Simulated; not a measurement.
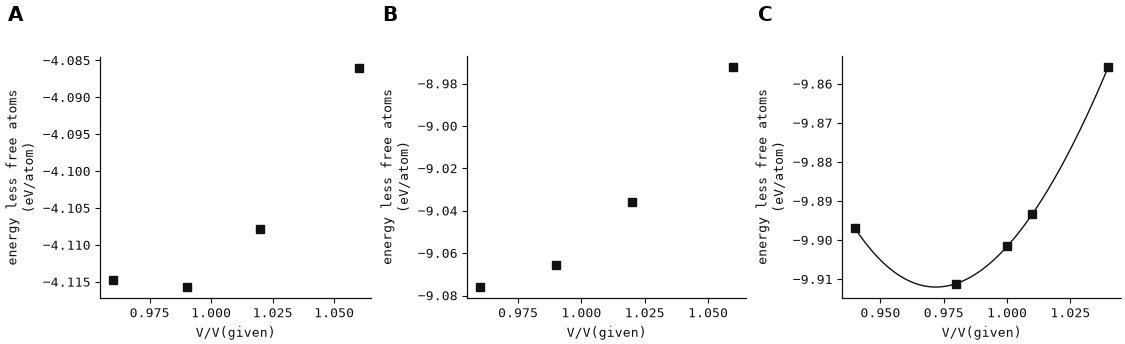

Each panel shows the energy less free atoms against V/V(given) for one of these solids: NbRh₃, Pm-3m (No. 221), 14.3 Å³/atom; Se, P3_121 (No. 152), 27.3 Å³/atom; TiRh₃, Pm-3m (No. 221), 14.0 Å³/atom.

Computed with an electronic-structure code: periodic Kohn-Sham DFT of a crystal at fixed atoms, scaled to the stated factor times the given cell; pressure positive in compression, energy less spherical unpolarised free atoms. Level: LDA.

**Match the panels to the solids.**

A is Se (energy less free atoms from −4.1157 eV/atom to −4.0860 eV/atom); B is TiRh₃ (energy less free atoms from −9.0760 eV/atom to −8.9720 eV/atom); C is NbRh₃ (energy less free atoms from −9.9111 eV/atom to −9.8556 eV/atom, V0 13.94 Å³/atom, B0 301 GPa).

For Se, limits of the calculation: the atomic fractions, and in a volume scan the shape, are frozen while scaling, which makes layered, chain and framework solids too stiff.

Cost: 13 timed runs behind this (inputs of 3 to 4 atoms) took 73 s to 2 min of wall time each (median 84 s), on one thread of Arm Neoverse V1 or Arm Neoverse V2. The hosts were shared, so the times are rough. The program was a development build.
